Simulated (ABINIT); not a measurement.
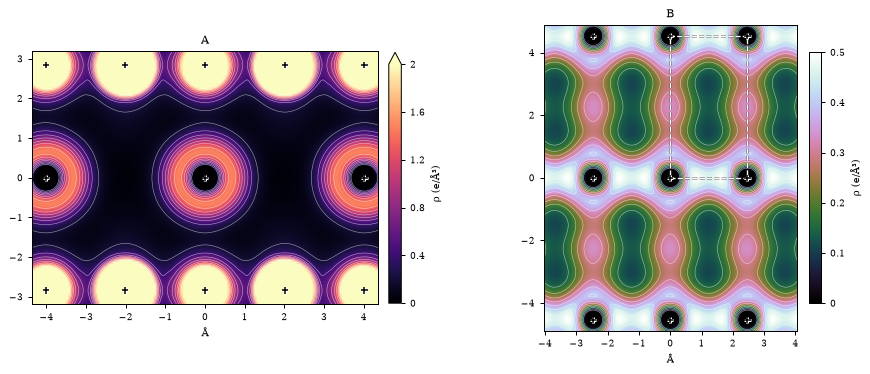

The valence charge density (pseudo) of 2 systems, each on a plane through atoms (crosses mark nuclei in the plane).

The calculation used ABINIT, Kohn-Sham DFT of a periodic cell, PBE, JTH PAW PBE v2.0.

System 1: Si, the (110) plane of the conventional cell. Space group P6/mmm; a cell that goes back to a database of computed crystals (as listed there, or changed since), not necessarily the ambient phase; computed pressure about 3 GPa in this cell.

System 2: BaFeO3, the (101) plane of the conventional cell. Space group Pm-3m; computed pressure about −5 GPa in this cell; spin-polarised.

```
Ba Fe O
1.0
     4.02000    0.00000    0.00000
     0.00000    4.02000    0.00000
     0.00000    0.00000    4.02000
Ba Fe O
1 1 3
Cartesian
  0.0000 0.0000 0.0000
  2.0100 2.0100 2.0100
  2.0100 0.0000 2.0100
  0.0000 2.0100 2.0100
  2.0100 2.0100 0.0000
```

Which map belongs to which system?

Answer. Panel A is system 2, BaFeO3: the plane holds Ba, Fe and O. Fe–O (2.01 Å): the density is about 0.55 e/Å³ at the midpoint. Panel B is system 1, Si: the plane holds Si. Si–Si (2.47 Å): ρ is about 0.46 e/Å³ halfway.

Of two timed runs behind this (PBE single point), the shorter needed 4.2 s of wall time and the longer 3.9 min, on one thread of Arm Neoverse V2. Launch command: `abinit run.abi > log 2>&1`. The hosts were shared, so the times are rough.
